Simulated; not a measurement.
A series of calculations on W₂N₃

## 1. Relaxation

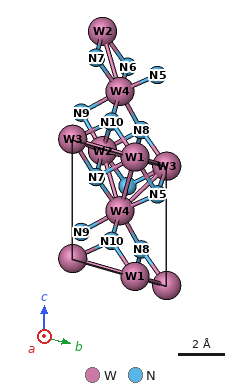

This is the input geometry for a relaxation of crystalline W2N3 (set up in Cm). Style: ball-and-stick. Shown: the cell of the calculation, repeated 1 × 1 × 2 with one cell outlined, along the a axis.

Case: relaxed at 3 GPa.

All numbers below come from DFT PBE, scalar-relativistic, plane waves, PAW.

Input file:
```yaml
crystal:
  lattice:
    - [2.4870174567, -4.280286394, 0.0004439052]
    - [2.4870174567, 4.280286394, 0.0004439052]
    - [-1.6739138119, 0.0, 5.0447738858]
  atoms:
    - { symbol: W, position: [0.0060752737, 0.6691906631, 0.0085857414] }
    - { symbol: W, position: [0.3228512493, 0.3228512493, 0.9840625863] }
    - { symbol: W, position: [0.6691906631, 0.0060752737, 0.0085857414] }
    - { symbol: W, position: [0.5085396863, 0.5085396863, 0.5228739685] }
    - { symbol: "N", position: [0.9071077908, 0.9071077908, 0.7501969699] }
    - { symbol: "N", position: [0.2541682613, 0.5884019815, 0.7477420175] }
    - { symbol: "N", position: [0.5884019815, 0.2541682613, 0.7477420175] }
    - { symbol: "N", position: [0.4193325446, 0.7351809865, 0.250002659] }
    - { symbol: "N", position: [0.0964885629, 0.0964885629, 0.2522056194] }
    - { symbol: "N", position: [0.7351809865, 0.4193325446, 0.250002659] }
basis:
  ecutwfc: 420
kpoints:
  mp_grid: { grid: [8, 8, 8] }
hamiltonian:
  xc: pbe
scf:
  occupations: { method: gaussian, width: 0.1 }
output:
  forces: true
  stress: true
  eigenvalues: true
relax:
  adjacent_minimum: "off"
  f_tol: 0.008
  max_steps: 50
  cell: { stress_tol: 0.08, p_target: 3.0 }
```

Command:
```bash
dft run input.yaml --threads 2 --pin off --max-ram 5120MiB --backend cpu --events-out ev --progress --plain --runs-dir out
```

Predict the outcome.

After 6 accepted moves (8 points after the start) the energy has fallen by 83.4 meV per cell of the calculation. With the target pressure of 3 GPa, the enthalpy E + pV changes by −48.5 meV per cell of the calculation. The largest force component goes from 0.32 to 0.00066 eV/Å. Pressure: 10.09 GPa at the start and 3.00 GPa at the end. The SCF was repeated twice at an unchanged geometry on a basis and grid sized afresh for the cell, which shifted the energy by 6.8 meV per cell of the calculation at most. The largest moves relative to the cell, 0.008 Å, are those of N6 and N7. N7 goes roughly along [0 −3 −2]. Largest moves by element: N 0.008 Å, W 0.001 Å. The drawn cell changes as follows: a = b 4.950 → 4.980 Å (+0.6 %), c 5.315 → 5.342 Å (+0.5 %); the volume changes by +1.7 %. Near-neighbour distances that change, for instance: W2–N10 2.074 → 2.092 Å, W1–W2 2.849 → 2.867 Å, W1–N7 2.098 → 2.116 Å, W1–W2 (another image) 2.906 → 2.923 Å. The space group stays Cm (No. 8).

## 2. Relaxation

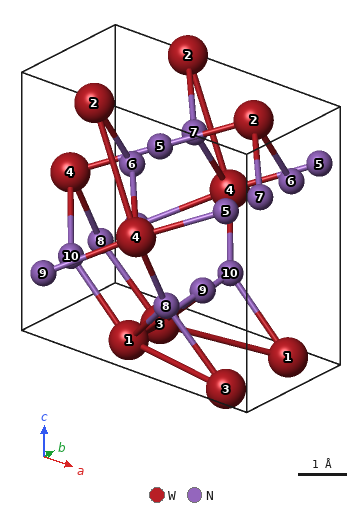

Starting structure of a crystal of W2N3 (set up in Cm). Style: ball-and-stick. Shown: the conventional cell (2 times the calculation's cell), slightly off an axis. Lengths and directions refer to the drawn axes.

Case: relaxed at -3 GPa.

Method: DFT PBE, scalar-relativistic, plane waves, PAW.

The input:
```yaml
crystal:
  lattice:
    - [2.5343877982, -4.3618132155, 0.0004523602]
    - [2.5343877982, 4.3618132155, 0.0004523602]
    - [-1.7057969291, 0.0, 5.1408619375]
  atoms:
    - { symbol: W, position: [0.0060752737, 0.6691906631, 0.0085857414] }
    - { symbol: W, position: [0.3228512493, 0.3228512493, 0.9840625863] }
    - { symbol: W, position: [0.6691906631, 0.0060752737, 0.0085857414] }
    - { symbol: W, position: [0.5085396863, 0.5085396863, 0.5228739685] }
    - { symbol: "N", position: [0.9071077908, 0.9071077908, 0.7501969699] }
    - { symbol: "N", position: [0.2541682613, 0.5884019815, 0.7477420175] }
    - { symbol: "N", position: [0.5884019815, 0.2541682613, 0.7477420175] }
    - { symbol: "N", position: [0.4193325446, 0.7351809865, 0.250002659] }
    - { symbol: "N", position: [0.0964885629, 0.0964885629, 0.2522056194] }
    - { symbol: "N", position: [0.7351809865, 0.4193325446, 0.250002659] }
basis:
  ecutwfc: 420
kpoints:
  mp_grid: { grid: [8, 8, 8] }
hamiltonian:
  xc: pbe
scf:
  occupations: { method: gaussian, width: 0.1 }
output:
  forces: true
  stress: true
  eigenvalues: true
relax:
  adjacent_minimum: "off"
  f_tol: 0.008
  max_steps: 50
  cell: { stress_tol: 0.08, p_target: -3.0 }
```

Launched with:
```bash
dft run input.yaml --threads 2 --pin off --max-ram 5120MiB --backend cpu --events-out ev --progress --plain --runs-dir out
```

Predict the outcome.

The energy falls by 7.8 meV per atom in 5 accepted moves (8 points after the start). With the target pressure of -3 GPa, the enthalpy E + pV changes by −4.3 meV per atom. The largest force component goes from 0.29 to 0.0016 eV/Å. Pressure: −8.91 GPa at the start and −3.00 GPa at the end. The line search rejected the trial step at point 3 of the run, counted from 0. The SCF was repeated twice at an unchanged geometry on a basis and grid sized afresh for the cell, which shifted the energy by 0.6 meV per atom at most. The largest moves relative to the cell, 0.008 Å, are those of N6 and N7. N7 goes along [3 2 3]. By element the largest moves are N 0.008 Å, W 0.001 Å. The drawn cell changes as follows: a 5.069 → 5.039 Å (−0.6 %), b 8.724 → 8.673 Å (−0.6 %), c 5.416 → 5.390 Å (−0.5 %); the volume changes by −1.7 %. Some distances before and after: W2–N10 2.113 → 2.095 Å, W1–N7 2.138 → 2.121 Å, W1–W3 2.907 → 2.889 Å, W1–W2 2.904 → 2.886 Å. The space group stays Cm (No. 8). Cost: 8 min on 2 threads of Arm Neoverse V2, with other jobs on the host, peak memory 0.83 GiB.

## 3. A change

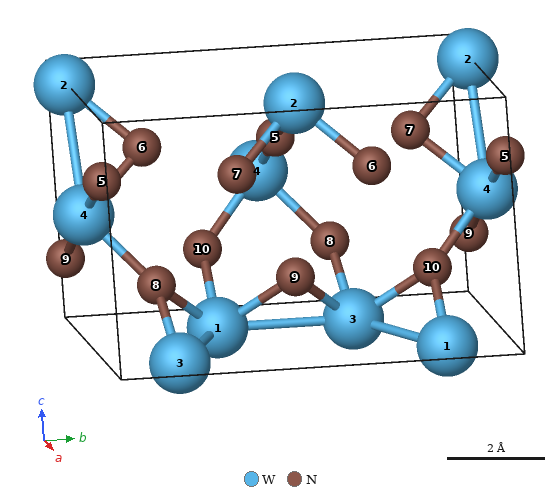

Reference structure: solid W$_{2}$N$_{3}$ (set up in Cm). A ball-and-stick model of the conventional cell (2 times the calculation's cell), seen slightly off an axis. Lengths and directions refer to the drawn axes.

The calculation used an electronic-structure code, DFT PBE, scalar-relativistic, plane waves, PAW. Set-up: plane-wave cutoff 420 eV; k-point mesh 8 × 8 × 8; occupations gaussian; smearing width 0.1 eV; no spin polarisation.

Now this is done to it. The crystal is put under a hydrostatic pressure of −3 GPa. Cell and atoms are relaxed at that pressure.

What does the calculation give for the changed structure?

The energy rises by 1.2 meV per atom. The pressure goes from 0.0 to −3.0 GPa. Cell: a 5.021 → 5.039 Å (+0.3 %), b 8.642 → 8.673 Å (+0.4 %), c 5.366 → 5.390 Å (+0.5 %). Volume +1.2 %. The largest moves relative to the cell, 0.009 Å, are those of N6 and N7. N6 goes along [3 −2 3]. By element the largest moves are N 0.009 Å, W 0.001 Å. Among the bonded contacts that change: W–W 2.875 → 2.878 to 2.889 Å, W–W 2.909 → 2.920 Å, W–W 2.988 → 3.001 Å, N–W 2.125 → 2.130 to 2.137 Å. The space group stays Cm (No. 8).
